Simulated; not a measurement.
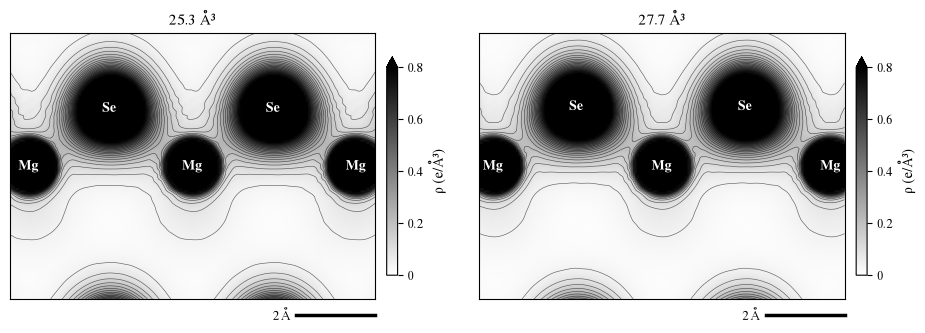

MgSe. The valence electron density of cells scaled evenly to different volumes (given per atom above each panel), on the (011̄) plane of each (indices in the axes of the cell below), at one length scale and on one colour scale.

A structure from a database of computed crystals, not necessarily the ambient phase.

The calculation used an electronic-structure code, DFT PBE, scalar-relativistic, plane waves, PAW.

In a PAW calculation such maps are meaningful between the atoms, not at the nuclei.

The largest cell:

```yaml
crystal:
  lattice:
    - [0.00000, 3.02718, 3.02718]
    - [3.02718, 0.00000, 3.02718]
    - [3.02718, 3.02718, 0.00000]
  atoms:
    - { symbol: Mg, position: [0.00000, 0.00000, 0.00000] }
    - { symbol: Se, position: [0.25000, 0.25000, 0.25000] }
```

| volume (Å³/atom) | Mg–Se contact in the plane (Å) | ρ at its midpoint (e/Å³) | pressure (GPa) | gap on the mesh (eV) | 
| --- | --- | --- | --- | --- |
| 25.32 | 2.543 | 0.361 | 3.2 | 2.81 | 
| 26.93 | 2.596 | ? | ? | ? | 
| 27.74 | 2.622 | 0.324 | −1.2 | 2.42 | 

### Estimate the missing row, and compare with the calculation.

Over the known rows ln ρ falls by 1.37 per Å of Mg–Se distance (the line through the two), which gives 0.336 e/Å³ at 2.596 Å; the calculation gives 0.335 e/Å³. For the pressure, a straight line in volume between the neighbouring rows gives 0.3 GPa; the calculation gives 0.0. For the gap on the mesh, a straight line in volume between the neighbouring rows gives 2.55 eV; the calculation gives 2.54.

Time and hardware: 3 timed runs behind this (PBE single point; inputs of 2 atoms) needed 1.9 to 19 s of wall time each, on one thread of Intel Xeon Platinum 8488C (Sapphire Rapids). Launch command: `dft run input.yaml --threads 1 --pin off --max-ram 2560MiB --backend cpu --events-out ev --progress --plain --runs-dir out`. The hosts were shared with other jobs. The program was a development build.
